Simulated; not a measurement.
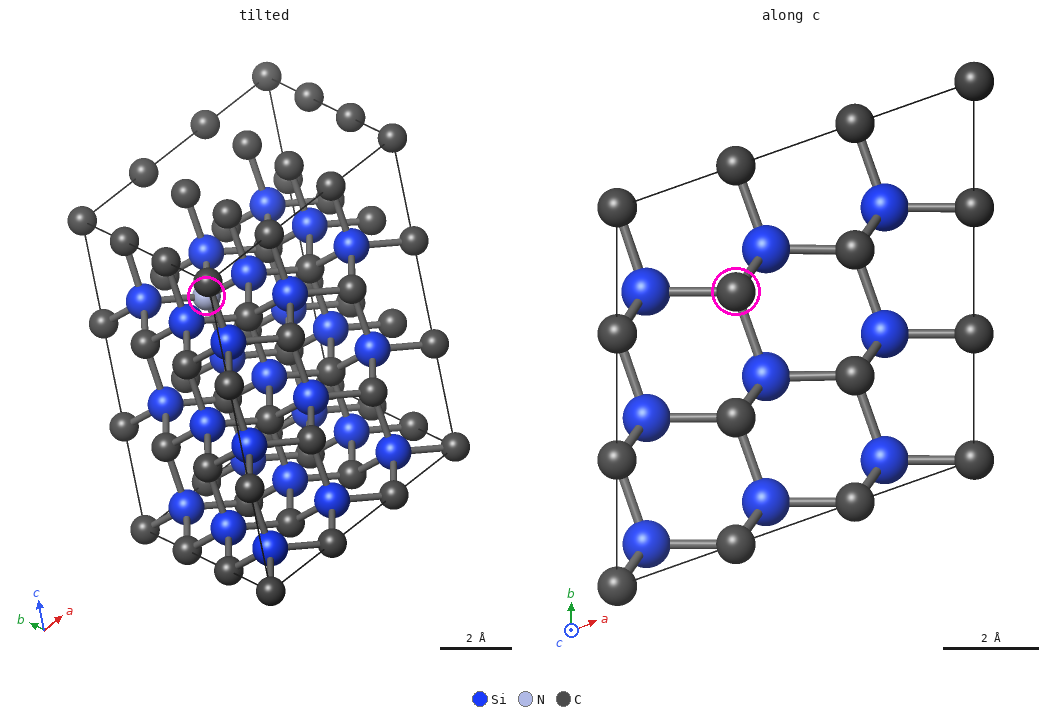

Ball-and-stick representation of a periodic structure, projected slightly off an axis and along the c axis. The wireframe shows the simulation cell.

Cell dimensions are a = 9.291 Å, b = 9.291 Å, c = 9.291 Å, α = 60.00°, β = 60.00°, γ = 60.00°.

The composition is Si27C26N.

### What are the crystal system and the lattice centring?

Face-centred cubic.

### What are the neighbours of C?

Four Si in a tetrahedral arrangement at about 1.9 Å.

### Describe the bonded network.

The bonds build a three-dimensional framework.

Its origin is a structure listed in the Materials Project, repeated into a supercell with a point defect put in. The atoms were relaxed in a fixed cell with DFT PBE, scalar-relativistic, plane waves, PAW.

The PBE relaxation behind this (54 atoms in its input) took 2 min of wall time on 8 threads of Intel Xeon at 2.5 GHz (Skylake/Cascade Lake), with a peak memory of 4.2 GiB. The host was shared, and the program was a development build.
